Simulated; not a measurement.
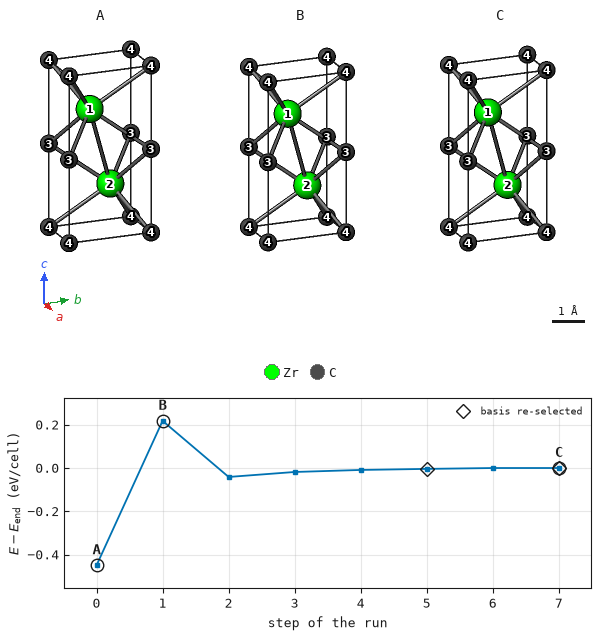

Frames of a relaxation of a crystal of ZrC (set up in P6_3/mmc), marked on the history of the run. Style: ball-and-stick. Shown: the cell of the calculation, slightly off an axis.

The run lets cell and atoms move.

These are results of Kohn-Sham DFT of a periodic cell, PBE, built-in PAW, not measurements.

Input
```yaml
crystal:
  lattice:
    - [3.3914762718, 0.0, 0.0]
    - [-1.6957381359, 2.9371046077, 0.0]
    - [0.0, 0.0, 5.290053]
  atoms:
    - { symbol: Zr, position: [0.6666666667, 0.3333333333, 0.75] }
    - { symbol: Zr, position: [0.3333333333, 0.6666666667, 0.25] }
    - { symbol: C, position: [0.0, 0.0, 0.5] }
    - { symbol: C, position: [0.0, 0.0, 0.0] }
hamiltonian:
  xc: pbe
  pseudopotentials: { kind: paw }
kpoints:
  mp_grid: { grid: [7, 7, 4] }
scf:
  occupations: { method: fermi_dirac, width: 0.05 }
output:
  forces: true
  stress: true
  eigenvalues: true
  write_density: true
  write_potential: true
  elf: true
  volumetric_format: npy
relax:
  f_tol: 0.01
  max_steps: 40
  cell: { stress_tol: 0.05, p_target: 30.0 }
```

Run as
```bash
dft run input.yaml --threads 2 --pin off --max-ram 5632MiB --backend cpu --events-out ev --progress --plain --runs-dir out
```

What happens along the run?

Answer. After 5 accepted moves (7 points after the start) the energy has risen by 0.450 eV per cell of the calculation. With the target pressure of 30 GPa, the enthalpy E + pV changes by −0.667 eV per cell of the calculation. All forces vanish by symmetry, so only the cell relaxes. The pressure goes from −2.31 to 30.00 GPa. The SCF was repeated twice at an unchanged geometry on a basis and grid sized afresh for the cell, which shifted the energy by 4.9 meV per cell of the calculation at most. No atom moves by more than 0.005 Å relative to the cell. The drawn cell changes as follows: a = b 3.391 → 3.241 Å (−4.4 %), c 5.290 → 5.137 Å (−2.9 %); the volume changes by −11.3 %. Some distances before and after: Zr1–Zr1 3.391 → 3.241 Å, Zr1–Zr2 3.291 → 3.178 Å, Zr1–C3 2.363 → 2.270 Å. The space group stays P6_3/mmc (No. 194). Energy changes below include the shifts from bases selected anew. From step 0 to 1: volume −13.3 %, energy +0.668 eV per cell of the calculation. From step 1 to 7: volume +2.3 %, energy −0.218 eV per cell of the calculation.

Time and hardware: the PBE cell relaxation behind this (4 atoms in its input) took 13 s on 2 threads of Intel Xeon at 2.7 GHz, with a peak memory of 0.38 GiB. The host was shared, so the time is rough. The program was a development build.
